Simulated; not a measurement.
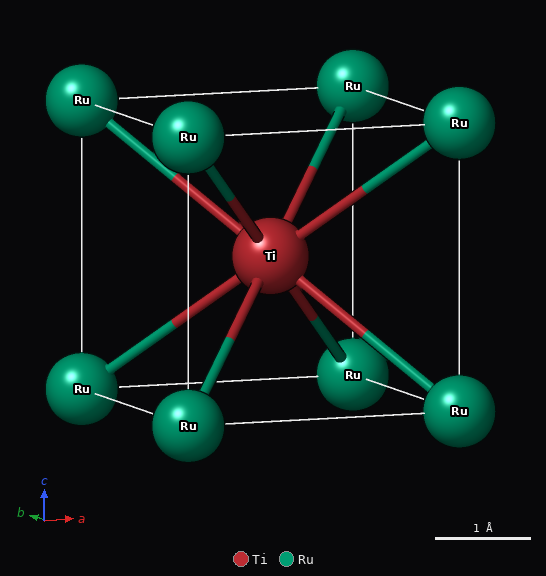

Reference structure: solid TiRu (set up in Pm-3m). Style: ball-and-stick. Shown: the cell of the calculation, slightly off an axis.

These are results of DFT r2SCAN, scalar-relativistic, plane waves, PAW, not measurements. (plane-wave cutoff 500 eV; k-point mesh 14 × 14 × 14; occupations gaussian; smearing width 0.1 eV; no spin polarisation)

Now this is done to it. Equal strain along all axes, +3.0 %, is applied. Symmetry leaves the atoms no freedom, so this is a single point.

> What is the effect?

It costs 75.6 meV per atom. The pressure goes from 0.0 to −16.8 GPa. All forces vanish by symmetry. Both are metals. Some distances before and after: Ru–Ti 2.655 → 2.735 Å. The space group stays Pm-3m (No. 221).

Drawn alike, the variant:

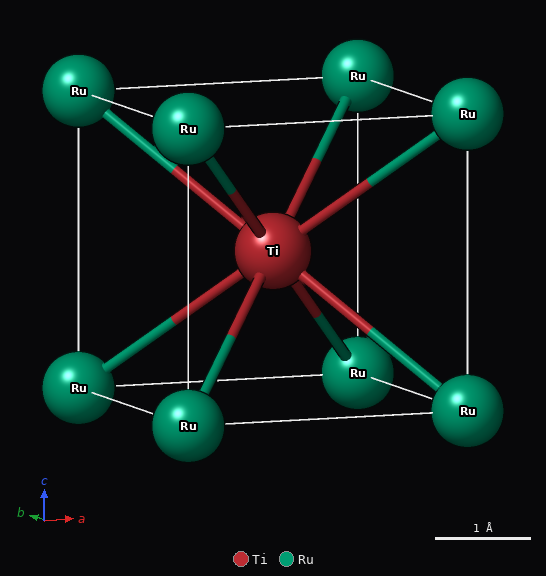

Time and hardware: of two of the runs behind this (r2SCAN single point; inputs of 2 atoms), the shorter needed 6.9 s of wall time and the longer 9.9 s, on one thread (processor not recorded). The program was a development build.
